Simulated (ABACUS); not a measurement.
The ABACUS input:

INPUT:
```
INPUT_PARAMETERS
suffix              ZrS3
calculation         nscf
basis_type          pw
pseudo_dir          ./
symmetry            -1
dft_functional      pbesol
ecutwfc             66.0
pseudo_rcut         7
nspin               1
nbands              42
ks_solver           dav
smearing_method     fd
smearing_sigma      0.00367493
scf_thr             1e-08
scf_nmax            100
mixing_type         broyden
mixing_beta         0.7
init_chg            file
pw_diag_thr         1e-07
out_band            1
kpar                4
```

STRU:
```
ATOMIC_SPECIES
Zr 91.2240 Zr_ONCV_PBE-1.2.upf
S 32.0600 S_ONCV_PBE-1.2.upf

LATTICE_CONSTANT
1.8897261246

LATTICE_VECTORS
5.1784842734 0.0000000000 0.0000000000
0.0000000000 3.6516246600 0.0000000000
-1.1882176588 0.0000000000 9.1208161970

ATOMIC_POSITIONS
Cartesian

Zr
0.0
2
3.2901139619 0.9129061650 3.1759892330 1 1 1
0.7001526527 2.7387184950 5.9448269640 1 1 1

S
0.0
6
2.2587977436 2.7387184950 1.6069727092 1 1 1
1.7314688710 0.9129061650 7.5138434878 1 1 1
3.2898721697 2.7387184950 5.0419301886 1 1 1
0.7003944449 0.9129061650 4.0788860084 1 1 1
-0.3280835997 0.9129061650 7.5164136426 1 1 1
4.3183502143 2.7387184950 1.6044025544 1 1 1
```

KPT:
```
K_POINTS
14
Line
0.00000000 0.00000000 0.00000000 6 // G
0.00000000 0.00000000 0.50000000 6 // Y
-0.47150291 0.00000000 0.60818766 6 // H
-0.50000000 0.00000000 0.50000000 6 // C
-0.50000000 0.50000000 0.50000000 6 // E
-0.52849709 0.50000000 0.39181234 6 // M1
-0.50000000 0.50000000 0.00000000 6 // A
-0.50000000 0.00000000 0.00000000 6 // X
-0.52849709 0.00000000 0.39181234 1 // H1
-0.47150291 0.50000000 0.60818766 6 // M
0.00000000 0.50000000 0.50000000 6 // D
0.00000000 0.50000000 0.00000000 1 // Z
0.00000000 0.00000000 0.50000000 6 // Y
0.00000000 0.50000000 0.50000000 1 // D
```

System: ZrS3, space group P2_1/m, 8 atoms in the cell.

Method: PBEsol, SG15 ONCV 1.2 PBE, no spin polarisation, no spin-orbit coupling, 898 eV cutoff, Fermi-Dirac smearing of 0.05 eV (ABACUS).

What will the band structure look like? The path is Γ–Y–H–C–E–M1–A–X–H1|M–D–Z|Y–D.

A semiconductor. The gap along this path is 1.06 eV, from the valence-band top at Γ to the conduction-band bottom at Y; the smallest direct gap, at Y, is only slightly larger at 1.09 eV. At Γ the lowest conduction band lies only 0.08 eV higher. At Y the top valence band lies only 0.03 eV lower. The top valence level at Γ is a single band, not degenerate (spin aside). The next level lies only 0.10 eV lower. The top valence band spans 0.9 eV and the lowest conduction band 2.2 eV. The direct gaps are 2.79 eV at A, 1.66 eV at H and 1.66 eV at C.

The density is read from an earlier self-consistent run, whose mesh may be coarse. The potentials were made for another functional. LDA, GGA and most meta-GGA functionals understate gaps. The cell comes from a database of computed structures, and whether it is the stable form of this composition wasn't checked. In reduced coordinates of the cell that was run, Y is (0, 0, 0.5), H is (−0.472, 0, 0.608), C is (−0.5, 0, 0.5), E is (−0.5, 0.5, 0.5), M1 is (−0.528, 0.5, 0.392), A is (−0.5, 0.5, 0), X is (−0.5, 0, 0), H1 is (−0.528, 0, 0.392), M is (−0.472, 0.5, 0.608), D is (0, 0.5, 0.5) and Z is (0, 0.5, 0).

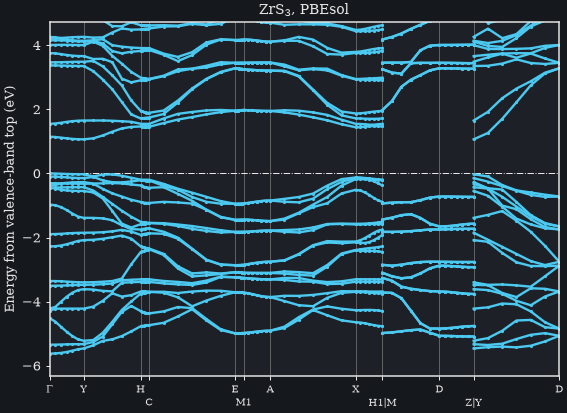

Band structure. Energies are counted from the top of the valence band. The path has few k points, so lines between them are rough.

The ABACUS run behind this (8 atoms in its input, one SCF iteration) needed 62 s (wall time) on 4 MPI ranks of Intel Xeon 6975P-C (Granite Rapids). Command: `OMP_NUM_THREADS=1 mpirun -np 4 abacus > log`. The host was shared, so the time is rough.
